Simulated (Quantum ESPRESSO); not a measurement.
# Single-point calculation, with input and output: GaP

GaP (P1, 4 atoms in the cell), computed with Kohn-Sham DFT of a periodic cell, PBE, SSSP 1.3 efficiency PBE, no spin polarisation (Quantum ESPRESSO 7.5).

The structure derives from a Materials Project entry.

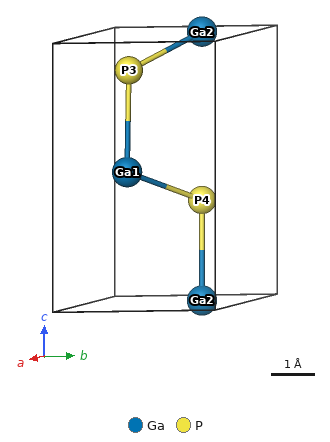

Fig. 1: The input geometry (ball-and-stick view of the cell of the calculation, seen at an oblique angle; atoms are numbered from 1 in the order of the input). An atom can appear more than once, as a periodic image.

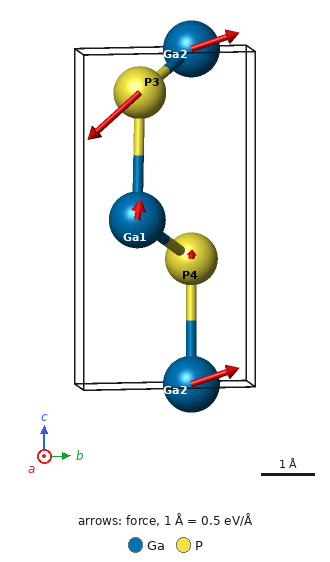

Fig. 2: Forces on the atoms as red arrows (ball-and-stick view of the cell of the calculation, seen at an oblique angle; atoms are numbered from 1 in the order of the input). The largest act on P3 (0.68 eV/Å); Ga2 (0.49 eV/Å); Ga1 (0.21 eV/Å). The geometry is not a stationary point of this energy.

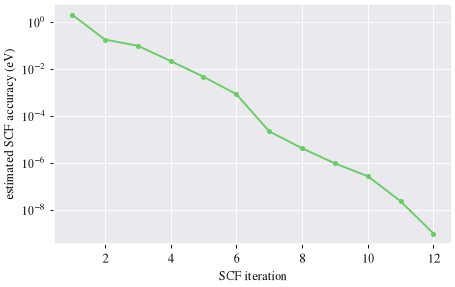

Fig. 3: Convergence of the self-consistent field: estimated SCF accuracy against the iteration. The field takes 12 iterations in all.

The input that produced these results follows, with the program's output.

**Input file**
```
&CONTROL
  calculation = 'scf'
  prefix = 'pwscf'
  outdir = './tmp'
  pseudo_dir = './pseudo'
  tprnfor = .true.
  tstress = .true.
  disk_io = 'nowf'
/
&SYSTEM
  ibrav = 0
  nat = 4
  ntyp = 2
  ecutwfc = 70
  ecutrho = 560
  nbnd = 26
  occupations = 'smearing'
  smearing = 'fd'
  degauss = 0.00367493
/
&ELECTRONS
  conv_thr = 8d-10
  electron_maxstep = 120
  mixing_beta = 0.5
/
ATOMIC_SPECIES
Ga    69.7230 Ga.pbe-dn-kjpaw_psl.1.0.0.UPF
P     30.9738 P.pbe-n-rrkjus_psl.1.0.0.UPF
CELL_PARAMETERS angstrom
   3.8417188800    0.0000000000    0.0000000000
  -1.9208594400    3.3270261500    0.0000000000
   0.0000000000    0.0000000000    6.3329327300
ATOMIC_POSITIONS crystal
Ga     0.6643315900    0.3297532400    0.4986532900
Ga     0.3309982500    0.6630865800    0.9986532900
P      0.6736719200    0.3440736000    0.8781491000
P      0.3309982500    0.6630865800    0.3725443100
K_POINTS automatic
8 8 4 0 0 0
```

Launched with:
```bash
OMP_NUM_THREADS=1 pw.x -in pw.in > pw.out
```

**Log**
```
This program is part of the open-source Quantum ESPRESSO suite
     for quantum simulation of materials; please cite
         "P. Giannozzi et al., J. Phys.:Condens. Matter 21 395502 (2009);
         "P. Giannozzi et al., J. Phys.:Condens. Matter 29 465901 (2017);
         "P. Giannozzi et al., J. Chem. Phys. 152 154105 (2020);
          URL
     in publications or presentations arising from this work. More details at

     file Ga.pbe-dn-kjpaw_psl.1.0.0.UPF: wavefunction(s)  4S renormalized

     G-vector sticks info
     --------------------
     sticks:   dense  smooth     PW     G-vecs:    dense   smooth      PW
     Sum        2053    1027    295               122395    43221    6665

     Using Slab Decomposition

     bravais-lattice index     =            0
     lattice parameter (alat)  =       7.2598  a.u.
     unit-cell volume          =     546.2397 (a.u.)^3
     number of atoms/cell      =            4
     number of atomic types    =            2
     number of electrons       =        36.00
     number of Kohn-Sham states=           26
     kinetic-energy cutoff     =      70.0000  Ry
     charge density cutoff     =     560.0000  Ry
     scf convergence threshold =      8.0E-10
     mixing beta               =       0.5000
     number of iterations used =            8  plain     mixing
     Exchange-correlation= PBE
                           (   1   4   3   4   0   0   0)

     celldm(1)=   7.259797  celldm(2)=   0.000000  celldm(3)=   0.000000
     celldm(4)=   0.000000  celldm(5)=   0.000000  celldm(6)=   0.000000

     crystal axes: (cart. coord. in units of alat)
               a(1) = (   1.000000   0.000000   0.000000 )
               a(2) = (  -0.500000   0.866025   0.000000 )
               a(3) = (   0.000000   0.000000   1.648463 )

     reciprocal axes: (cart. coord. in units 2 pi/alat)
               b(1) = (  1.000000  0.577350 -0.000000 )
               b(2) = (  0.000000  1.154701  0.000000 )
               b(3) = (  0.000000 -0.000000  0.606626 )

     PseudoPot. # 1 for Ga read from file:
     Ga.pbe-dn-kjpaw_psl.1.0.0.UPF
     Pseudo is Projector augmented-wave + core cor, Zval = 13.0
     Generated using "atomic" code by A. Dal Corso  v.5.1
     Shape of augmentation charge: PSQ
     Using radial grid of 1205 points,  6 beta functions with:
                l(1) =   0
                l(2) =   0
                l(3) =   1
                l(4) =   1
                l(5) =   2
                l(6) =   2
     Q(r) pseudized with 0 coefficients

     PseudoPot. # 2 for P  read from file:
     P.pbe-n-rrkjus_psl.1.0.0.UPF
     Pseudo is Ultrasoft + core correction, Zval =  5.0
     Generated using "atomic" code by A. Dal Corso  v.5.1
     Using radial grid of 1147 points,  6 beta functions with:
                l(1) =   0
                l(2) =   0
                l(3) =   1
                l(4) =   1
                l(5) =   2
                l(6) =   2
     Q(r) pseudized with 0 coefficients

     atomic species   valence    mass     pseudopotential
     Ga               13.00    69.72300     Ga( 1.00)
     P                 5.00    30.97380     P ( 1.00)

     No symmetry found

   Cartesian axes

     site n.     atom                  positions (alat units)
         1        Ga     tau(   1) = (   0.4994550   0.2855747   0.8220117  )
         2        Ga     tau(   2) = (  -0.0005450   0.5742498   1.6462433  )
         3        P      tau(   3) = (   0.5016351   0.2979765   1.4475966  )
         4        P      tau(   4) = (  -0.0005450   0.5742498   0.6141256  )

     number of k points=   132  Fermi-Dirac smearing, width (Ry)=  0.0037

     Number of k-points >= 100: set verbosity='high' to print them.

     Dense  grid:   122395 G-vectors     FFT dimensions: (  60,  60,  96)

     Smooth grid:    43221 G-vectors     FFT dimensions: (  40,  40,  64)

     Initial potential from superposition of free atoms

     starting charge      35.9938, renormalised to      36.0000
     Starting wfcs are   26 randomized atomic wfcs

     Self-consistent Calculation

     iteration #  1     ecut=    70.00 Ry     beta= 0.50
     Davidson diagonalization with overlap
     ethr =  1.00E-02,  avg # of iterations =  5.3

     Threshold (ethr) on eigenvalues was too large:
     Diagonalizing with lowered threshold

     Davidson diagonalization with overlap
     ethr =  3.57E-04,  avg # of iterations =  6.7

     total energy              =    -584.02492768 Ry
     estimated scf accuracy    <       0.15108726 Ry

     iteration #  2     ecut=    70.00 Ry     beta= 0.50
     Davidson diagonalization with overlap
     ethr =  4.20E-04,  avg # of iterations =  2.1

     total energy              =    -584.05240359 Ry
     estimated scf accuracy    <       0.01333218 Ry

     iteration #  3     ecut=    70.00 Ry     beta= 0.50
     Davidson diagonalization with overlap
     c_bands:  1 eigenvalues not converged
     c_bands:  1 eigenvalues not converged
     c_bands:  1 eigenvalues not converged
     ethr =  3.70E-05,  avg # of iterations =  9.2

     total energy              =    -584.06208770 Ry
     estimated scf accuracy    <       0.00724334 Ry

     iteration #  4     ecut=    70.00 Ry     beta= 0.50
     Davidson diagonalization with overlap
     ethr =  2.01E-05,  avg # of iterations =  2.4

     total energy              =    -584.06249825 Ry
     estimated scf accuracy    <       0.00160095 Ry

     iteration #  5     ecut=    70.00 Ry     beta= 0.50
     Davidson diagonalization with overlap
     c_bands:  1 eigenvalues not converged
     c_bands:  1 eigenvalues not converged
     ethr =  4.45E-06,  avg # of iterations =  7.5

     total energy              =    -584.06290086 Ry
     estimated scf accuracy    <       0.00034269 Ry

     iteration #  6     ecut=    70.00 Ry     beta= 0.50
     Davidson diagonalization with overlap
     ethr =  9.52E-07,  avg # of iterations =  4.9

     total energy              =    -584.06304418 Ry
     estimated scf accuracy    <       0.00006246 Ry

     iteration #  7     ecut=    70.00 Ry     beta= 0.50
     Davidson diagonalization with overlap
     ethr =  1.74E-07,  avg # of iterations =  5.4

     total energy              =    -584.06307296 Ry
     estimated scf accuracy    <       0.00000163 Ry

     iteration #  8     ecut=    70.00 Ry     beta= 0.50
     Davidson diagonalization with overlap
     c_bands:  1 eigenvalues not converged
     ethr =  4.53E-09,  avg # of iterations = 10.7

     total energy              =    -584.06307924 Ry
     estimated scf accuracy    <       0.00000031 Ry

     iteration #  9     ecut=    70.00 Ry     beta= 0.50
     Davidson diagonalization with overlap
     ethr =  8.58E-10,  avg # of iterations =  5.4

     total energy              =    -584.06307941 Ry
     estimated scf accuracy    <       0.00000007 Ry

     iteration # 10     ecut=    70.00 Ry     beta= 0.50
     Davidson diagonalization with overlap
     ethr =  2.00E-10,  avg # of iterations =  3.8

     total energy              =    -584.06307943 Ry
     estimated scf accuracy    <       0.00000002 Ry

     iteration # 11     ecut=    70.00 Ry     beta= 0.50
     Davidson diagonalization with overlap
     ethr =  4.98E-11,  avg # of iterations =  4.6

     total energy              =    -584.06307944 Ry
     estimated scf accuracy    <          1.7E-09 Ry

     iteration # 12     ecut=    70.00 Ry     beta= 0.50
     Davidson diagonalization with overlap
     ethr =  4.62E-12,  avg # of iterations =  6.6

     End of self-consistent calculation

     Number of k-points >= 100: set verbosity='high' to print the bands.

     the Fermi energy is     7.8640 ev

!    total energy              =    -584.06307944 Ry
     estimated scf accuracy    <          7.1E-11 Ry
     smearing contrib. (-TS)   =      -0.00000000 Ry
     internal energy E=F+TS    =    -584.06307944 Ry

     The total energy is F=E-TS. E is the sum of the following terms:
     one-electron contribution =    -230.08068232 Ry
     hartree contribution      =     146.68747117 Ry
     xc contribution           =     -85.22453398 Ry
     ewald contribution        =    -192.75356761 Ry
     one-center paw contrib.   =    -222.69176670 Ry

     convergence has been achieved in  12 iterations

     Forces acting on atoms (cartesian axes, Ry/au):

     atom    1 type  1   force =     0.00023496    0.00127388    0.00788325
     atom    2 type  1   force =     0.00370712    0.01760040    0.00611617
     atom    3 type  2   force =    -0.00398606   -0.01912030   -0.01754598
     atom    4 type  2   force =     0.00004398    0.00024603    0.00354656

     Total force =     0.033567     Total SCF correction =     0.000020

     Computing stress (Cartesian axis) and pressure

          total   stress  (Ry/bohr**3)                   (kbar)     P=       24.83
   0.00024216   0.00000996   0.00000679           35.62        1.47        1.00
   0.00000996   0.00013929   0.00003105            1.47       20.49        4.57
   0.00000679   0.00003105   0.00012483            1.00        4.57       18.36

=------------------------------------------------------------------------------=
   JOB DONE.
=------------------------------------------------------------------------------=
```

**Results in brief**

- outcome: converged
- space group (tolerance 0.01 Å): P1 (1)
- electrons treated: 36
- free energy: −7946.5830 eV
- Fermi energy: 7.864 eV
- gap on the k-point mesh: 1.31 eV
- pressure: 2.48 GPa
- largest force (length of the vector): 0.675 eV/Å
- hardware: 1 thread of Intel Xeon @ 2.50GHz (Skylake/Cascade Lake), 16 GiB of memory available, shared host
- wall time: 12 min
- peak memory: 0.74 GiB
